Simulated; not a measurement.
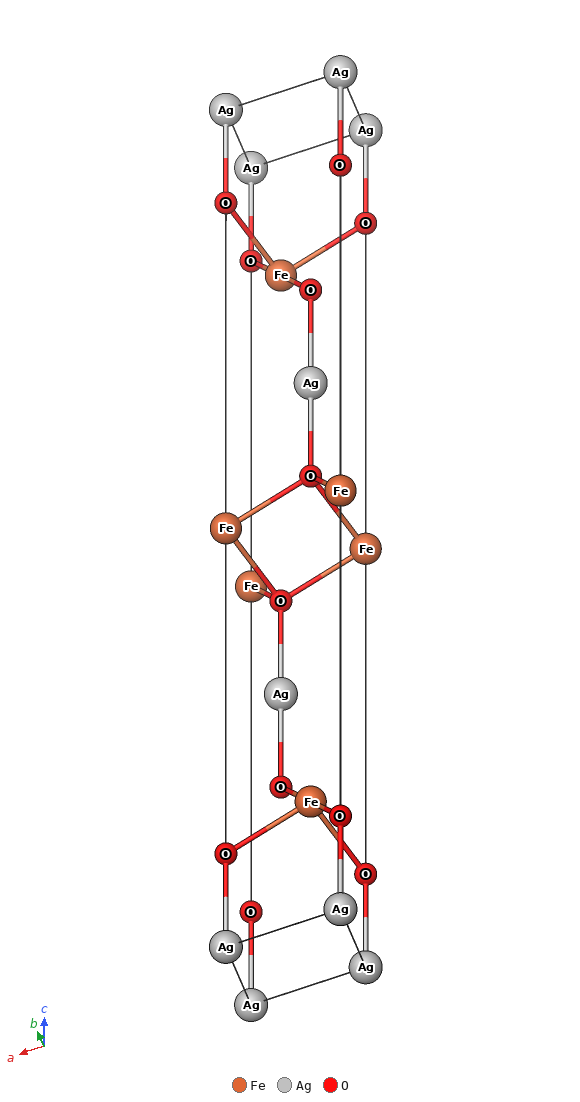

This ball-and-stick model is shown from a general direction. The parallelepiped is the conventional unit cell.

### Formula?

FeAgO2. The cell holds 3 Fe, 3 Ag, 6 O, counting shared atoms by their share.

### Identify the Bravais lattice.

Rhombohedral (trigonal R) lattice; the crystal system is trigonal.

### State the space group and its number.

R-3m (No. 166), with Fe on 3b, Ag on 3a and O on 6c.

### Describe the environment of the Ag atoms.

Each Ag has two O in a linear arrangement.

### What is the topology of the bonding, in broad terms?

The bonds build a three-dimensional framework.

The cell started as a structure as deposited in the Crystallography Open Database. Earlier steps of the study may have refined or changed the cell and positions. The program was used for an electronic-structure calculation on it.

At this level of theory the cell isn't at rest (stretched, at -18 GPa), so its distances can differ from those at equilibrium, the more so the softer the solid.

Timing: the PBE single point behind this (4 atoms in its input) took 18 s on one thread (processor not recorded). Launch command: `dft run input.yaml --threads 1 --pin off --max-ram 1331MiB --backend cpu --events-out ev --progress --plain --runs-dir out`. The program was a development build.
